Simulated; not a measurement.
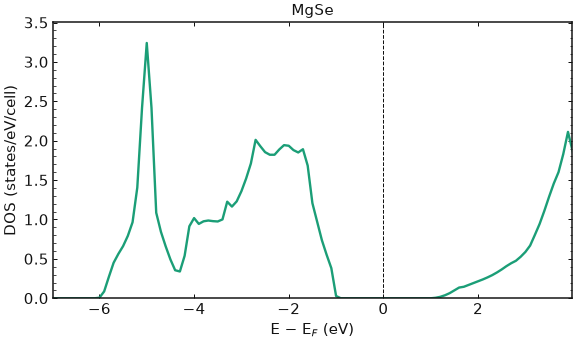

Density of states of rocksalt MgSe, space group Fm-3m (No. 225), 2 atoms in the primitive cell, volume scaled by a factor 0.96 (cubic a = 5.377 Å). Method: BLYP, all-electron LAPW, no spin polarisation, no spin-orbit coupling, 8×8×8 k mesh in the self-consistent step, Gaussian smearing of 0.05 eV. Energies are counted from the Fermi level.

There is a gap; over the k points computed it is 1.96 eV. Within the window shown, the tallest peak of the filled states lies 4.0 eV under the valence-band top, at about 3.2 states per eV and cell.

The density of states comes from the program's own step for it, whose mesh and broadening can differ from those of the self-consistent step. Spin-orbit coupling is left out, which matters for Se. LDA, GGA and most meta-GGA functionals understate gaps. The cell is at 8 GPa in this functional.

Run time: the run behind this (2 atoms in its input) needed 5.5 s of wall time on one thread of Arm Neoverse V1. The host was shared, and the program was a development build.
